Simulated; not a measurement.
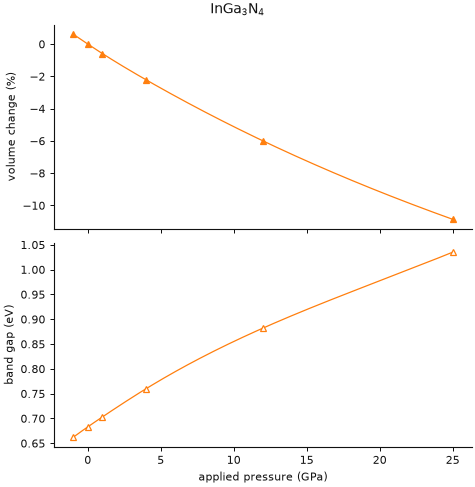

Plotted: volume change and band gap against applied pressure for InGa₃N₄, space group P3m1 (No. 156).

Cell as given: a = 3.264 Å, b = 3.264 Å, c = 10.713 Å, α = 90.00°, β = 90.00°, γ = 120.00°; 8 atoms.

Calculation: volume, enthalpy and cell of a crystal along a series of hydrostatic pressures at zero temperature, keeping its symmetry; changes are against the given cell; the k mesh follows the cell and the gap; plane waves with PAW datasets, Γ-centred k mesh. Level: PBEsol, no spin polarisation.

```
                        setting     value
                    wave cutoff    420 eV
                    occupations  Gaussian
        k mesh at zero pressure   12×12×4
smearing width at zero pressure   0.02 eV
```

### Read off the course of the volume change.

It falls from 0.61 % at applied pressure −1 GPa to −10.86 % at 25 GPa.

### What happens to the gap?

It stays open and runs from 0.662 eV at applied pressure −1 GPa to 1.035 eV at 25 GPa.

Note: a crossing between the sampled k points may be missed.

Cost: 6 timed runs behind this (inputs of 8 atoms) needed 19 to 57 s of wall time each (median 25 s), on 2 to 4 threads of Arm Neoverse V1 or Intel Xeon 6975P-C (Granite Rapids). For example: PBEsol cell relaxation, 57 s on 4 threads. The hosts were shared, and the program was a development build.
